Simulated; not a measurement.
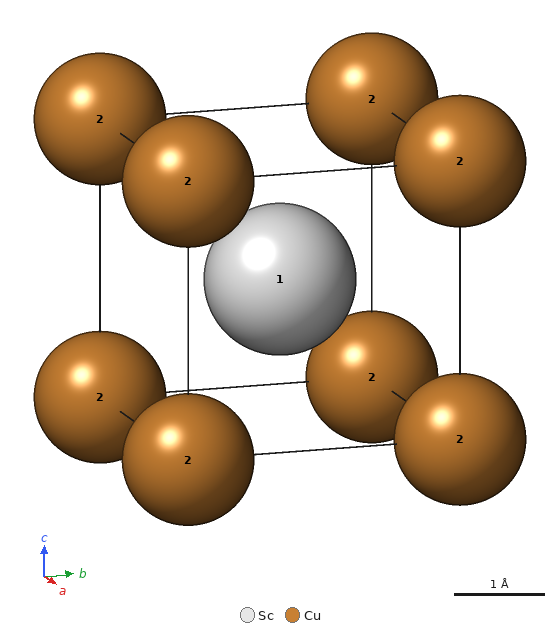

The starting point is a crystal of ScCu (set up in Pm-3m). Style: spheres-only. Shown: the cell of the calculation, slightly off an axis.

The calculation used an electronic-structure code, DFT PBEsol, scalar-relativistic, plane waves, PAW. (plane-wave cutoff 420 eV; k-point mesh 14 × 14 × 14; occupations gaussian; smearing width 0.1 eV; no spin polarisation)

The variant: All lengths are scaled by −3.1 % (volume −9.0 %), the atoms keeping their fractional coordinates. No relaxation follows.

Input
```yaml
crystal:
  lattice:
    - [3.1100631325, 0.0, 0.0]
    - [0.0, 3.1100631325, 0.0]
    - [0.0, 0.0, 3.1100631325]
  atoms:
    - { symbol: Sc, position: [0.5, 0.5, 0.5] }
    - { symbol: Cu, position: [0.0, 0.0, 0.0] }
basis:
  ecutwfc: 420
kpoints:
  mp_grid: { grid: [14, 14, 14] }
hamiltonian:
  xc: pbesol
scf:
  occupations: { method: gaussian, width: 0.1 }
output:
  forces: true
  stress: true
  eigenvalues: true
```

Launched with:
```bash
dft run input.yaml --threads 1 --pin off --max-ram 2560MiB --backend cpu --events-out ev --progress --plain --runs-dir out
```

What is the effect?

Among the bonded contacts that change: Cu–Sc 2.779 → 2.693 Å. The space group stays Pm-3m (No. 221). It costs 48.6 meV per atom. The pressure goes from 0.0 to 11.3 GPa. All forces vanish by symmetry. Both are metals.

Drawn alike, the variant:

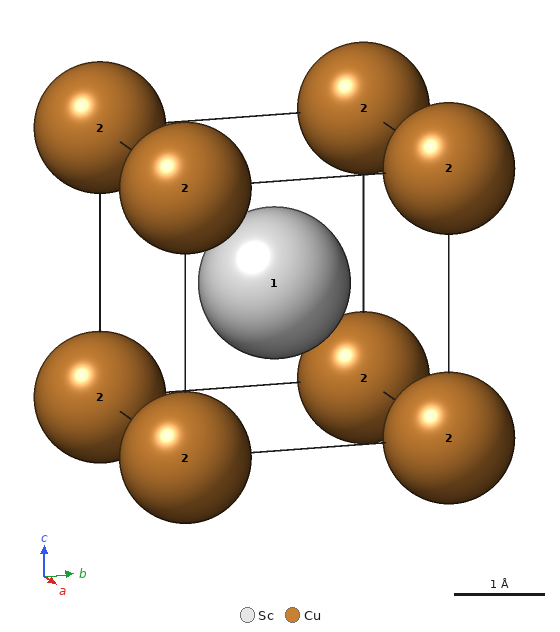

Run times: of two timed runs behind this (PBEsol single point; inputs of 2 atoms), the shorter took 3.2 s of wall time and the longer 17 s, on one thread of Arm Neoverse V2. The hosts were shared with other jobs. The program was a development build.
